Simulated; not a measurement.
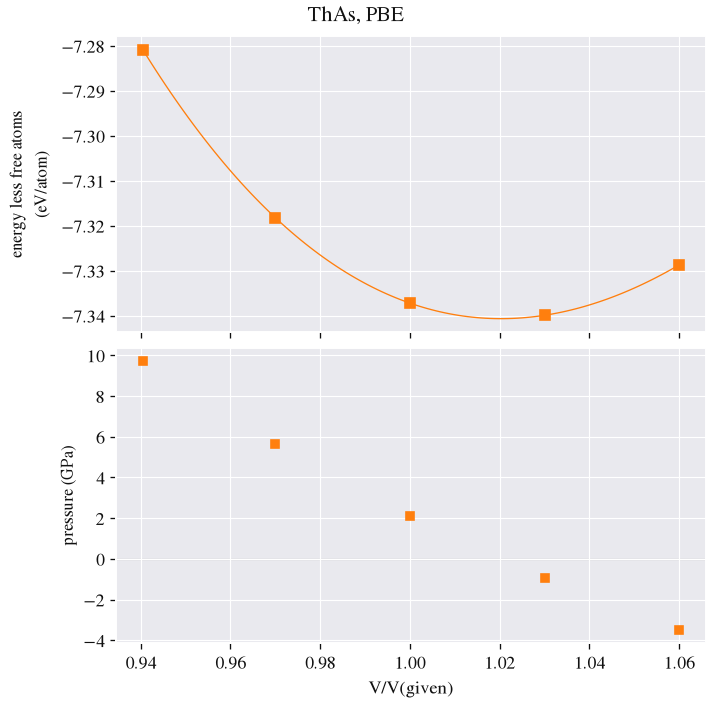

Caption: Energy less free atoms and pressure against V/V(given) for ThAs, space group Fm-3m (No. 225).

V(given) is 26.62 Å³/atom.

A third-order Birch–Murnaghan fit gives V0 = 27.16 Å³/atom, B0 = 99.6 GPa and B′ = 4.4. The energy less free atoms is −7.2809 eV/atom at V/V(given) 0.941 and −7.3287 eV/atom at 1.060; the lowest computed point is at V/V(given) 1.030 (−7.3399 eV/atom). The pressure falls from 9.7 GPa at V/V(given) 0.941 to −3.5 GPa at 1.060, and changes sign near 1.021.

Computed with an electronic-structure code: periodic Kohn-Sham DFT of a crystal at fixed atoms, scaled to the stated factor times the given cell; pressure positive in compression, energy less spherical unpolarised free atoms. Level: PBE, no spin-orbit coupling.

- method: all-electron LAPW
- relativity: scalar
- k mesh: 11×11×11
- occupations: Fermi–Dirac
- smearing width: 0.08 eV
- basis error target: 1 (meV/atom)
- nucleus: Gaussian

Starting cell:
```cif
data_structure
_symmetry_space_group_name_H-M 'P 1'
_symmetry_Int_Tables_number 1
_cell_length_a 4.2228
_cell_length_b 4.2228
_cell_length_c 4.2228
_cell_angle_alpha 60.000
_cell_angle_beta 60.000
_cell_angle_gamma 60.000
_cell_volume 53.25
loop_
_atom_site_label
_atom_site_type_symbol
_atom_site_fract_x
_atom_site_fract_y
_atom_site_fract_z
_atom_site_occupancy
Th1 Th 0.00000 0.00000 0.00000 1
As1 As 0.50000 0.50000 0.50000 1
```

Keep in mind: no spin-orbit coupling on heavy atoms.

Time and hardware: 5 timed runs behind this (inputs of 2 atoms) needed 6.4 to 18 s of wall time each (median 6.9 s), on one thread of AMD EPYC 9R45 (Zen 5), where recorded. Some hosts were shared with other jobs. The program was a development build.
